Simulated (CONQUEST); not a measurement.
**Energy of SnPt along an even scaling of the cell**

System: SnPt (P6₃/mmc, 8 atoms in the cell).
Method: Kohn-Sham DFT of a periodic cell, PBEsol, PseudoDojo NC PBEsol, no spin polarisation (CONQUEST 1.3).

The 7 runs differ only in the geometry, by an even scaling of the cell at fixed fractional positions. The structure derives from an entry of the Crystallography Open Database.

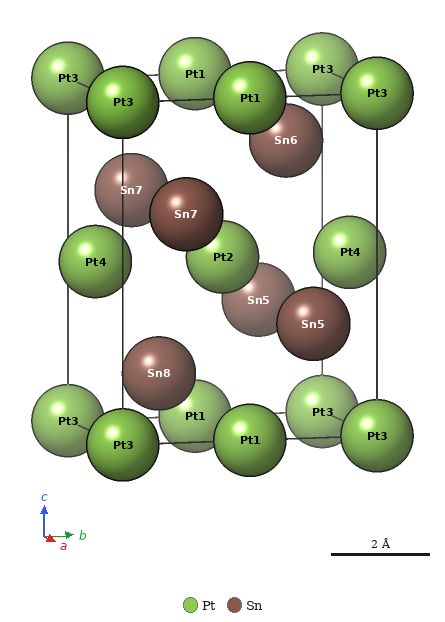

Figure 1. The structure of run 4 (spheres-only view of the cell of the calculation, seen slightly off an axis; atoms are numbered from 1 in the order of the input).

### Input of run 4
```
IO.Title SnPt
IO.Coordinates coords.dat
IO.FractionalAtomicCoords T
IO.Iprint 2
IO.Iprint_init 1
General.NumberOfSpecies 2
General.PseudopotentialType hamann
AtomMove.TypeOfRun static
AtomMove.FullStress T
Grid.PointsAlongX 40
Grid.PointsAlongY 60
Grid.PointsAlongZ 72
DM.SolutionMethod diagon
Diag.MPMesh T
Diag.GammaCentred T
Diag.MPMeshX 6
Diag.MPMeshY 4
Diag.MPMeshZ 3
Diag.kT 0.00183747
minE.SCTolerance 1e-6
SC.MaxIters 100
IO.AtomChargeOutput T
%block ChemicalSpeciesLabel
1 195.080 Pt
2 118.710 Sn
%endblock
```

Command:
```bash
OMP_NUM_THREADS=1 Conquest
```

Lattice vectors (Å) and fractional positions of run 4:
```
   4.101400    0.000000    0.000000
   0.000000    5.440500    0.000000
   0.000000    0.000000    7.103833
Pt  0.000000  0.500000  0.000000
Pt  0.500000  0.500000  0.500000
Pt  0.000000  0.000000  0.000000
Pt  0.500000  0.000000  0.500000
Sn  0.000000  0.750000  0.333333
Sn  0.500000  0.750000  0.833333
Sn  0.000000  0.250000  0.666667
Sn  0.500000  0.250000  0.166667
```

Run 2 has the same physical settings and fractional positions; its lattice vectors (Å) are:
```
   4.045969    0.000000    0.000000
   0.000000    5.366971    0.000000
   0.000000    0.000000    7.007824
```

### Results, with one run withheld

| run | volume per atom (Å³) | free energy per atom, from the lowest run given (meV) | pressure (GPa) |
| --- | --- | --- | --- |
| 1 | 18.625 | 81.10 | 16.56 |
| 2 | 19.022 | ? | ? |
| 3 | 19.418 | 21.47 | 7.95 |
| 4 | 19.814 | 6.44 | 4.32 |
| 5 | 20.210 | 0.00 | 0.90 |
| 6 | 20.607 | 1.21 | −1.83 |
| 7 | 21.003 | 8.73 | −4.32 |

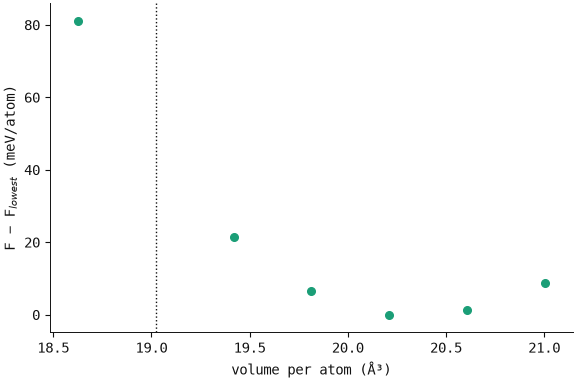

Figure 2. Free energy per atom of the runs given; the dotted line marks run 2.

What should run 2 give?

A cubic polynomial in V^(−2/3) (the Birch–Murnaghan form), fitted to the 6 runs given, misses them by at most 0.11 meV per atom. With x = V^(−2/3) − 0.13608 Å⁻², it reads F = 3.9787 + 4582 x + 1.2126e+06 x² + 5.3575e+06 x³ (meV per atom). At run 2 it gives 45.83 meV per atom, and the run itself gives 45.92. The slope of the fit gives a pressure −dF/dV of 11.97 GPa there, and the run prints 11.93 GPa. The fit has its minimum at 20.349 Å³ per atom, where V d²F/dV² gives 149 GPa. Cell shape and fractional positions are held, so this is the stiffness under even scaling; the relaxed bulk modulus wasn't computed.

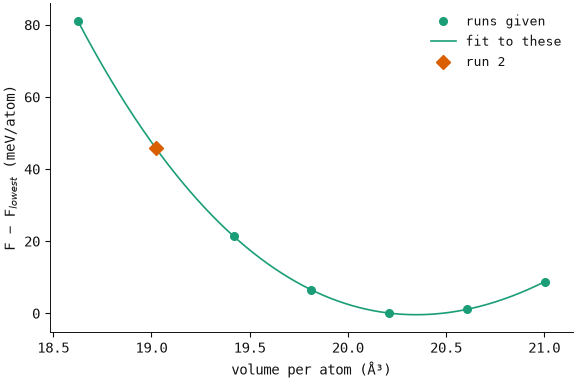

Figure 3. The fit and the withheld run.

### Some lines of the output (run 2)
```
[...]
          DFT Total Energy                 :      -836.758191596078859 Ha
          Free Energy (E-TS)               :      -836.804227690201969 Ha
          DFT Total Energy                 :      -836.789967768088900 Ha
          Free Energy (E-TS)               :      -836.800161602891535 Ha
          DFT Total Energy                 :      -836.799020091521015 Ha
          Free Energy (E-TS)               :      -836.800119148472504 Ha
          DFT Total Energy                 :      -836.799039987137803 Ha
          Free Energy (E-TS)               :      -836.800118675035492 Ha
          DFT Total Energy                 :      -836.799039393379758 Ha
          Free Energy (E-TS)               :      -836.800118676278885 Ha
          DFT Total Energy                 :      -836.799039993677411 Ha
      | Free Energy as E-TS      =      -836.800118676278885 Ha
      |* DFT total energy        =      -836.799039993677411 Ha
    force: Average pressure:     11.92745081 GPa
```

Notes: Spin–orbit coupling is left out, which matters for Pt. With a small basis of atomic orbitals these values can differ much from converged plane-wave results.

Timing: 7 timed runs behind this (PBEsol equation of state) took 1.8 to 2.1 min of wall time each (median 1.9 min), on one thread of Intel Xeon Platinum 8488C (Sapphire Rapids). The hosts were shared, so the times are rough.
